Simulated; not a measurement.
**Run report: W, single-point calculation**

W (Pm-3m, 1 atom in the cell), computed with DFT PBE, scalar-relativistic, plane waves, PAW, no spin polarisation.

The structure derives from an entry of the Crystallography Open Database. It belongs to a series of runs on one base structure; here: ratio of the length along [111] to the lengths across it x 2.0, volume and fractional coordinates fixed.

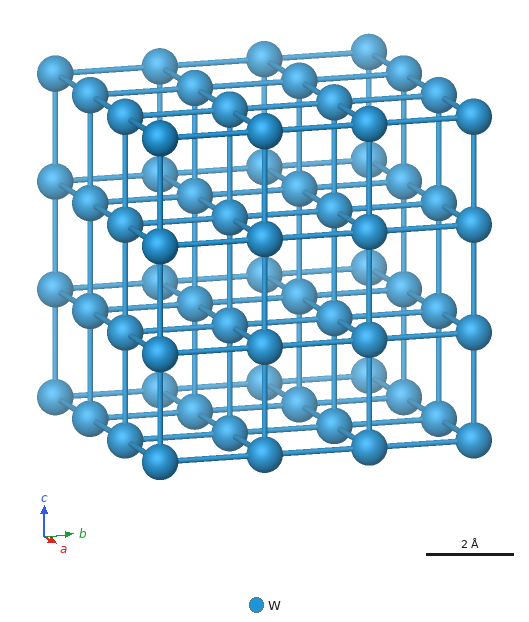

*The structure (ball-and-stick view of the cell of the calculation, set on other vectors, repeated 3 × 3 × 3, seen slightly off an axis).*

Near neighbours in the crystal (not all of them lie inside the picture): W has 6 W at 2.54 Å.

## Input file
```yaml
crystal:
  lattice:
    - [-0.8451852334, 1.6903704669, 1.6903704669]
    - [1.6903704669, -0.8451852334, 1.6903704669]
    - [1.6903704669, 1.6903704669, -0.8451852334]
  atoms:
    - { symbol: W, position: [0.0, 0.0, 0.0] }
basis:
  ecutwfc: 420
kpoints:
  mp_grid: { grid: [24, 24, 24] }
hamiltonian:
  xc: pbe
scf:
  occupations: { method: gaussian, width: 0.15 }
output:
  forces: true
  stress: true
  eigenvalues: true
  write_density: true
  write_potential: true
  elf: true
  volumetric_format: npy
```

Hardware: 1 thread of Arm Neoverse V2, 24 GiB of memory available, shared host.

Launched with:
```bash
dft run input.yaml --threads 1 --pin off --max-ram 2560MiB --backend cpu --events-out ev --progress --plain --runs-dir out
```

## What the program printed
```
Engine: dft, aarch64-unknown-linux-gnu
Pseudopotentials: kind: paw
Pseudopotential: W, paw, valence charge 14, recommended cutoff 420 eV (normal), W.paw
Functional definition: PBE
  parameter kappa = 0.804
  parameter beta = 0.06672455060314922
  exchange = pbe_x(kappa = kappa, mu = beta*pi^2/3)
  correlation = pbe_c(beta = beta)
Crystal: 1 atoms, lattice volume = 16.301 Å³
Basis set: ecut = 420 eV, 305 PW (Γ), exchange–correlation on 36×36×36 points (8 copies of the dense FFT grid, shifted against one another)
Bands: 11, of which v1, the nominal top of the filled ones, is band 7 counted from 1 (6 counted from 0)
Symmetry: 48 space group operations
Space group: Pm-3m (ITA 221), of the structure as read, at distance tolerance 2.5e-5 Å
k-points: 455 of 13824
Non-local potential: W, projectors of the file, l = 0: 3, l = 1: 2, l = 2: 2, l = 3: 1
PAW form: soft (Blöchl's): semilocal exchange-correlation on the pseudo side does not see the compensation charge
PAW one-centre angular grid: W, 590 points (default); XC on 64 Gauss nodes
Initial density: superposition of atomic densities (neutral atoms: chi_scale 0, normalization atom), corrected by the library's trained network
Initial wavefunctions: pseudopotential atomic-orbital guess
Functional: x = pbe(κ = 0.804, μ = 0.2195149727645171), c = pbe(β = 0.06672455060314922)
SCF iter   1: F=—  HF=-10383.195943 eV  |F-HF|=—  |Δ(HF+E_count)|=         —  Δρ=4.23e-3  dr2=1.42e-3  ethr=1.77e-3  ⟨swp⟩=5.0  Hψ=26852  notcnv=0
preconditioner: auto → none  [metal: Δε(μ)=0.002 eV  Ē_g=8.719 eV  σ=0.150 eV  W_gap=0.01  n_scr=6 (ndim 8)  ℏωp=22.5 eV  f_vac=0.000  D(μ)=0.99/eV (n_scr^D=6)  sad-step TF]
SCF iter   2: F=—  HF=-10383.195983 eV  |F-HF|=—  |Δ(HF+E_count)|=   3.98e-5  Δρ=2.58e-3  dr2=4.92e-4  ethr=1.02e-5  ⟨swp⟩=1.9  Hψ=9497  notcnv=0
SCF iter   3: F=—  HF=-10383.196213 eV  |F-HF|=—  |Δ(HF+E_count)|=   2.30e-4  Δρ=3.73e-4  dr2=2.24e-5  ethr=3.51e-6  ⟨swp⟩=1.7  Hψ=5577  notcnv=0
SCF iter   4: F=—  HF=-10383.196181 eV  |F-HF|=—  |Δ(HF+E_count)|=   3.21e-5  Δρ=1.18e-4  dr2=1.01e-6  ethr=1.60e-7  ⟨swp⟩=2.7  Hψ=7330  notcnv=0
SCF iter   5: F=—  HF=-10383.196181 eV  |F-HF|=—  |Δ(HF+E_count)|=   3.34e-7  Δρ=4.33e-5  dr2=2.63e-7  ethr=7.21e-9  ⟨swp⟩=2.0  Hψ=8007  notcnv=0
SCF iter   6: F=-10383.196181 eV  HF=-10383.196181 eV  |F-HF|=1.13e-8  |Δ(HF+E_count)|=   1.15e-7  Δρ=9.76e-6  dr2=1.36e-8  ethr=7.14e-10  ⟨swp⟩=9.5  Hψ=32246  notcnv=0
SCF 1 converged in 6 iterations: F = -10383.196181 eV  dr2 = 1.36e-8
  greatest PAW one-centre occupation: 0.999 electrons in one spin orbital (limit 2), on the W atom at site 0 (counted from 0), in its partial waves of l = 0
```

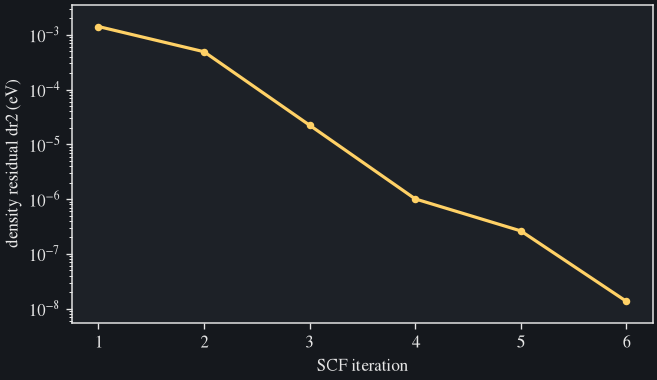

*Convergence of the self-consistent field: density residual dr2 against the SCF iteration.*

The residual falls at every step.

```
SCF converged after 6 iterations
Free energy (F): -10383.196181 eV
Harris-Foulkes:  -10383.196181 eV  (|F-HF|=1.13e-8)
Internal energy: -10383.185010 eV  (E = F + TS)
E sigma→0 (E₀):  -10383.190595 eV
Entropy (-TS):   -0.011171 eV (-11.171 meV/atom)
Fermi energy:    21.837252 eV
--- Per-component energies (eV) ---
  E_band       = -90.822395
  E_kinetic    = 453.643219
  E_local      = -678.474354  (includes V_loc(G=0)·N_el)
  E_nonlocal   = 3.765132
  E_hartree    = 247.785972
  E_xc         = -267.341620
  E_vxc        = -239.415076  (∫ρ·V_xc dr)
  E_paw        = -8563.463443  (= ΣΔE_a)
  E_vpaw       = -125.909623  (= ΣTr[D̂ρ^β])
  E_aug_tail   = -0.000065  (compensation charges beyond the density's cutoff)
  E_ewald      = -1579.099850
  E_smearing   = -0.011171  (= −TS)
  E_closure    = -0.000000  (closes the sum)
  Σ components = -10383.196181   (vs F -10383.196181, Δ=0.00e0)
--- Forces (eV/Å), atoms counted from 1 ---
  atom   1  W     -0.00000000    -0.00000000    -0.00000000
  max |Σ_I F_I| component: 1.44e-32 eV/Å
--- Stress (GPa, compression-positive) ---
       32.431093       0.000000      -0.000000
        0.000000      32.431093      -0.000000
       -0.000000      -0.000000      32.431093
  P = ⅓ Tr σ = 32.4311 GPa (324.311 kbar)
--- Band table (eV; the first three rows and the last of 455) ---
  k-point 0: bands = ["-52.1361", "-15.5899", "-15.5899", "-15.5899", "12.6632", "16.8296", "16.8296", "27.3239", "27.3239", "27.3239", "37.4655"]
  k-point 1: bands = ["-52.1335", "-15.6241", "-15.5872", "-15.5872", "12.7285", "16.8465", "16.9026", "27.2024", "27.2024", "27.3319", "37.1126"]
  k-point 2: bands = ["-52.1258", "-15.7234", "-15.5790", "-15.5790", "12.9175", "16.8964", "17.1214", "26.8650", "26.8650", "27.3557", "36.2539"]
  k-point 454: bands = ["-51.6836", "-16.9027", "-16.9027", "-16.9027", "17.2250", "17.2250", "17.2250", "28.8829", "30.8173", "30.8173", "35.0379"]
```

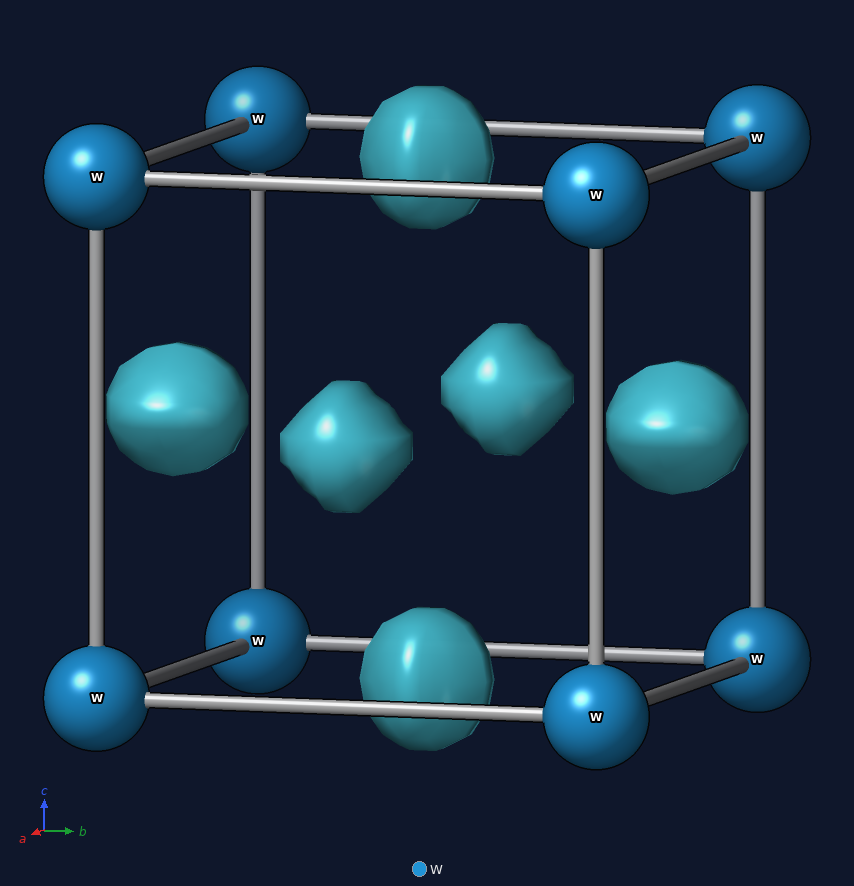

*Isosurface of the electron localisation function at 0.45 (cyan), seen slightly off an axis. Core shells and regions of very low density are left out. Sticks mark near contacts. The outline is the cell set on symmetry axes.*

Values along some short contacts: W–W (2.54 Å): the ELF is about 0.40 at the midpoint, as expected for metallic bonding. The fields are those of the smooth PAW valence density.

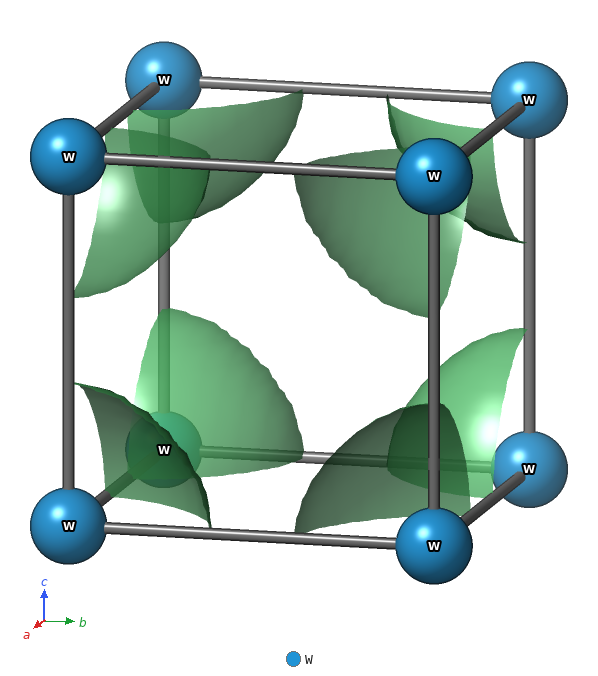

*Isosurface of the valence pseudo-density at 1 e/Å³ (green), seen slightly off an axis. Sticks mark near contacts. The outline is the cell set on symmetry axes.*

At this value the density breaks into separate islands; it holds about 65 % of the electrons treated as valence (semicore included). It is pinched off along the W–W (2.54 Å) contacts. On the grid the lowest density along these lines, outside the cores, is 0.59 e/Å³ (W–W, 2.54 Å).

## Summary

```csv
quantity,value
outcome,converged
space group (tolerance 0.01 Å),Pm-3m (221)
electrons treated,14
free energy,−10383.1962 eV
Fermi energy,21.837 eV
gap on the k-point mesh,none (metallic)
pressure,32.43 GPa
largest force (length of the vector),under 0.001 eV/Å
wall time,5.2 s
peak memory,0.35 GiB
```

## Notes

Spin–orbit coupling is left out, which matters for W. The cell is under a pressure of 32 GPa at this level, so it is not at its volume of zero pressure.
